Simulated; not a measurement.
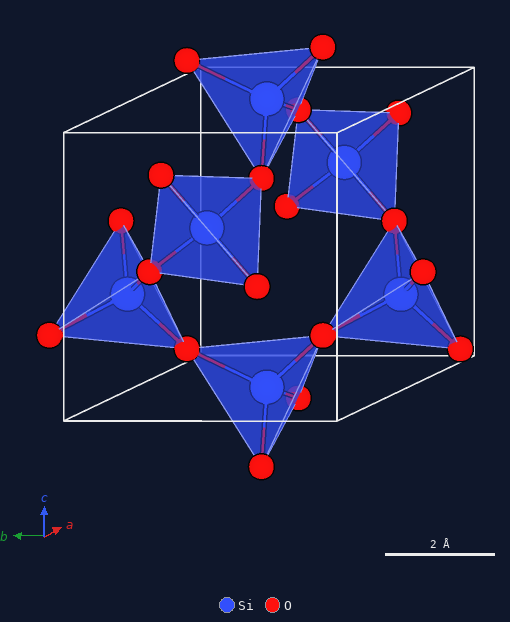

*The structure as given in the input (polyhedral view of the cell of the calculation, seen at an oblique angle; polyhedra are completed across the faces of the cell). An atom can appear more than once, as a periodic image.*

# SiO₂: single-point calculation

System: SiO₂ (P1, 9 atoms in the cell).
Method: DFT, PBE, plane waves, PAW.

The structure derives from an entry of the Crystallography Open Database. The run did not end well.

## Input file
```yaml
crystal:
  lattice:
    - [5.0201408561, 0.0, 0.0]
    - [-2.5100704281, 4.347569512, 0.0]
    - [0.0, 0.0, 5.5089608498]
  atoms:
    - { symbol: Si, position: [0.4744839459, 0.004427295, 0.3321375662] }
    - { symbol: Si, position: [0.0067575001, 0.4789141126, 0.6684917983] }
    - { symbol: Si, position: [0.5194262504, 0.5170960454, -0.0006293645] }
    - { symbol: O, position: [0.3973654939, 0.2513627783, 0.2068238349] }
    - { symbol: O, position: [0.7620530017, 0.1726113574, 0.5209111266] }
    - { symbol: O, position: [0.8425575769, 0.5645390142, 0.8885852331] }
    - { symbol: O, position: [0.2671528254, 0.410485622, 0.780834658] }
    - { symbol: O, position: [0.1651850796, 0.767771933, 0.4805379699] }
    - { symbol: O, position: [0.5645139333, 0.8324613802, 0.1223071775] }
basis:
  ecutwfc: 420
kpoints:
  mp_grid: { grid: [6, 6, 4] }
hamiltonian:
  xc: pbe
scf:
  occupations: { method: gaussian, width: 0.05 }
  mixing: { algorithm: anderson, beta: 1.0, ndim: 1, preconditioner: none }
  max_iter: 60
output:
  forces: true
  eigenvalues: true
  stress: true
```

Machine: 2 threads of Arm Neoverse V1, 24 GiB of memory available, shared host.

Command:
```bash
dft run input.yaml --threads 2 --pin off --max-ram 5120MiB --backend cpu --events-out ev --progress --plain --runs-dir out
```

## Log
```
Engine: dft, aarch64-unknown-linux-gnu
Pseudopotentials: kind: paw
Pseudopotential: Si, paw, valence charge 4, recommended cutoff 420 eV (normal), Si.paw
Pseudopotential: O, paw, valence charge 6, recommended cutoff 420 eV (normal), O.paw
Functional definition: PBE
  parameter kappa = 0.804
  parameter beta = 0.06672455060314922
  exchange = pbe_x(kappa = kappa, mu = beta*pi^2/3)
  correlation = pbe_c(beta = beta)
Crystal: 9 atoms, lattice volume = 120.235 Å³
Basis set: ecut = 420 eV, 2365 PW (Γ), exchange–correlation on 72×72×80 points (8 copies of the dense FFT grid, shifted against one another)
Bands: 33, of which v1, the nominal top of the filled ones, is band 24 counted from 1 (23 counted from 0)
Symmetry: 1 space group operations
Space group: P1 (ITA 1), of the structure as read, at distance tolerance 4.9e-5 Å
k-points: 76 of 144 (time reversal used)
Non-local potential: Si, projectors of the file, l = 0: 2, l = 1: 2, l = 2: 2
Non-local potential: O, projectors of the file, l = 0: 2, l = 1: 2, l = 2: 1
PAW form: soft (Blöchl's): semilocal exchange-correlation on the pseudo side does not see the compensation charge
PAW one-centre angular grid: Si, 110 points (default); XC on 64 Gauss nodes
PAW one-centre angular grid: O, 110 points (default); XC on 64 Gauss nodes
Initial density: superposition of atomic densities (neutral atoms: chi_scale 0, normalization atom), corrected by the library's trained network
Initial wavefunctions: pseudopotential atomic-orbital guess
Functional: x = pbe(κ = 0.804, μ = 0.2195149727645171), c = pbe(β = 0.06672455060314922)
SCF iter   1: F=—  HF=-5322.182111 eV  |F-HF|=—  |Δ(HF+E_count)|=         —  Δρ=1.48e-3  dr2=1.55e-3  ethr=1.77e-3  ⟨swp⟩=6.7  Hψ=13603  notcnv=0  defer=74
SCF iter   2: F=—  HF=-5322.185839 eV  |F-HF|=—  |Δ(HF+E_count)|=   3.73e-3  Δρ=1.75e-3  dr2=2.62e-3  ethr=3.23e-6  ⟨swp⟩=2.2  Hψ=5571  notcnv=0  defer=166
SCF iter   3: F=—  HF=-5322.187270 eV  |F-HF|=—  |Δ(HF+E_count)|=   1.43e-3  Δρ=2.93e-3  dr2=7.21e-3  ethr=3.23e-6  ⟨swp⟩=3.0  Hψ=5915  notcnv=0  defer=166
SCF iter   4: F=—  HF=-5322.192021 eV  |F-HF|=—  |Δ(HF+E_count)|=   4.75e-3  Δρ=5.14e-3  dr2=2.25e-2  ethr=3.23e-6  ⟨swp⟩=3.1  Hψ=5936  notcnv=0  defer=166
SCF iter   5: F=—  HF=-5322.207735 eV  |F-HF|=—  |Δ(HF+E_count)|=   1.57e-2  Δρ=9.22e-3  dr2=7.35e-2  ethr=3.23e-6  ⟨swp⟩=3.5  Hψ=7352  notcnv=0  defer=166
SCF iter   6: F=—  HF=-5322.261761 eV  |F-HF|=—  |Δ(HF+E_count)|=   5.40e-2  Δρ=1.69e-2  dr2=2.49e-1  ethr=3.23e-6  ⟨swp⟩=4.1  Hψ=8206  notcnv=0  defer=173
SCF iter   7: F=—  HF=-5322.457624 eV  |F-HF|=—  |Δ(HF+E_count)|=   1.96e-1  Δρ=3.19e-2  dr2=9.15e-1  ethr=3.23e-6  ⟨swp⟩=4.2  Hψ=9845  notcnv=0  defer=178
SCF iter   8: F=—  HF=-5323.232518 eV  |F-HF|=—  |Δ(HF+E_count)|=   7.75e-1  Δρ=6.16e-2  dr2=3.42e0  ethr=3.23e-6  ⟨swp⟩=5.3  Hψ=11190  notcnv=0  defer=174
SCF iter   9: F=—  HF=-5326.375461 eV  |F-HF|=—  |Δ(HF+E_count)|=    3.14e0  Δρ=1.26e-1  dr2=1.53e1  ethr=3.23e-6  ⟨swp⟩=6.3  Hψ=12298  notcnv=0  defer=177
SCF iter  10: F=—  HF=-5341.043482 eV  |F-HF|=—  |Δ(HF+E_count)|=    1.47e1  Δρ=2.50e-1  dr2=5.73e1  ethr=3.23e-6  ⟨swp⟩=7.0  Hψ=14110  notcnv=0  defer=187
SCF iter  11: F=—  HF=-5399.471687 eV  |F-HF|=—  |Δ(HF+E_count)|=    5.84e1  Δρ=5.18e-1  dr2=3.17e2  ethr=3.23e-6  ⟨swp⟩=13.4  Hψ=20178  notcnv=0  defer=221
SCF iter  12: F=—  HF=-5795.059398 eV  |F-HF|=—  |Δ(HF+E_count)|=    3.96e2  Δρ=1.04e0  dr2=1.75e3  ethr=3.23e-6  ⟨swp⟩=20.4  Hψ=37597  notcnv=0  defer=322
SCF iter  13: F=—  HF=-7827.018431 eV  |F-HF|=—  |Δ(HF+E_count)|=    2.03e3  Δρ=1.70e0  dr2=5.85e3  ethr=3.23e-6  ⟨swp⟩=46.0  Hψ=108825  notcnv=393  defer=672
```

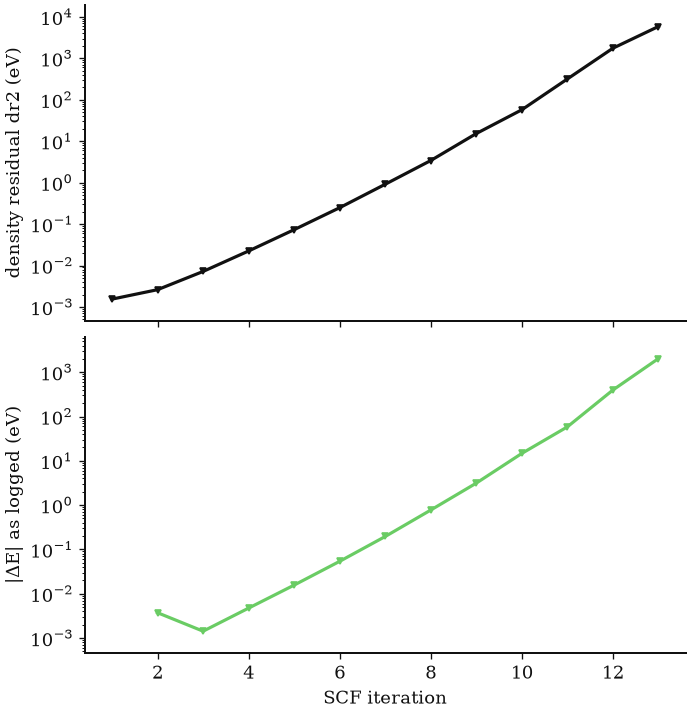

*Convergence of the self-consistent field: density residual dr2 and size of the energy change against the SCF iteration.*

The run ended after 13 iterations.

## What the run reported

```tsv
quantity	value
outcome	stopped at the time limit
space group (tolerance 0.01 Å)	P1 (1)
wall time	71 s (CPU time 2.4 min)
peak memory	0.43 GiB
```

## Diagnosis

A setting was made wrong on purpose: mixing far too strong (`scf.mixing`). Undamped mixing lets the charge slosh. The run was cut off by its time limit, so the output is incomplete.
